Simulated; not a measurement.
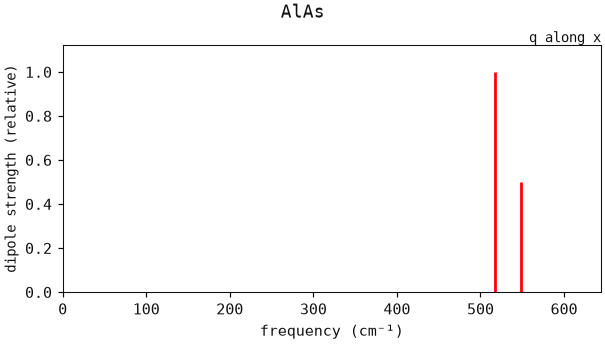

The picture above shows the polar optical modes, transverse and longitudinal, approaching the zone centre along x for AlAs, space group F-43m (No. 216). The spectrum is scaled to its strongest line.

Structure:
```
CELL_PARAMETERS angstrom
0.00000 2.53091 2.53091
2.53091 0.00000 2.53091
2.53091 2.53091 0.00000
ATOMIC_POSITIONS crystal
Al 0.00000 0.00000 0.00000
As 0.75000 0.75000 0.75000
```

Computed with an electronic-structure code: optical phonons of an insulator on the approach to the zone centre along x, y and z with the field of polar modes, imaginary frequencies are negative; plane waves with PAW datasets. Level: PBEsol, no spin polarisation.

wave cutoff 420 eV; k mesh 12×12×12; occupations fixed; pressure 50 GPa.

Which of the stronger lines are transverse and which longitudinal?

Answer. The transverse (TO, twofold) lines lie at 517.6 and the longitudinal (LO) ones at 548.3 cm⁻¹, the same along x, y and z by the cubic symmetry.

Caveats: a crossing between the sampled k points may be missed; gap may have closed between mesh points.

Cost: the PBEsol phonon run behind this took 1.8 min (wall time) on one thread of Arm Neoverse V1, with a peak memory of 0.7 GiB. Command: `dft run input.yaml --threads 1 --pin off --max-ram 3072MiB --backend cpu --events-out ev --progress --plain --runs-dir out`. The host was shared, so the time is rough. The program was a development build.
